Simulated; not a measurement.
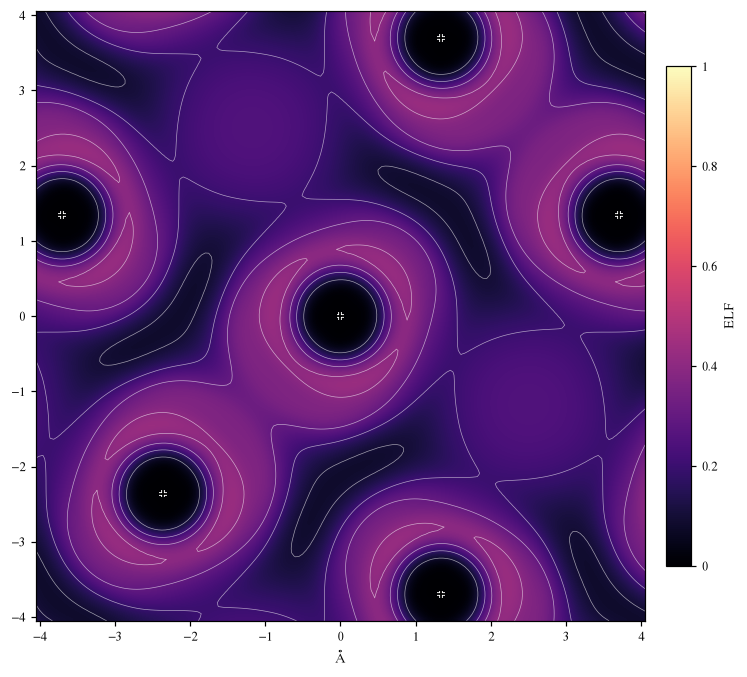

The electron localisation function on a plane through atoms (crosses mark nuclei in the plane).

Computed with DFT r2SCAN, scalar-relativistic, plane waves, PAW.

Candidates:
A. MnSe, a = 5.92 Å, b = 5.92 Å, c = 5.92 Å, α = 90.00°, β = 90.00°, γ = 90.00°. Space group F-43m; spin-polarised.
B. Pb2Au, a = 7.40 Å, b = 7.40 Å, c = 5.74 Å, α = 90.00°, β = 90.00°, γ = 90.00°. Space group I4/mcm.
C. Pb2O, a = 5.41 Å, b = 5.41 Å, c = 5.41 Å, α = 90.00°, β = 90.00°, γ = 90.00°. Space group Pn-3m.

Question: Which candidate gave the map?

Answer: Candidate B: Pb2Au on the (001) plane of the conventional cell, which holds Pb. Pb–Pb (3.34 Å): the ELF is about 0.30 at the midpoint.

Time and hardware: 3 timed runs behind this (inputs of 2 to 6 atoms) needed 5.1 to 16 min of wall time each, on one thread of Intel Xeon at 2.5 GHz (Skylake/Cascade Lake). The hosts were shared, so the times are rough. The program was a development build.
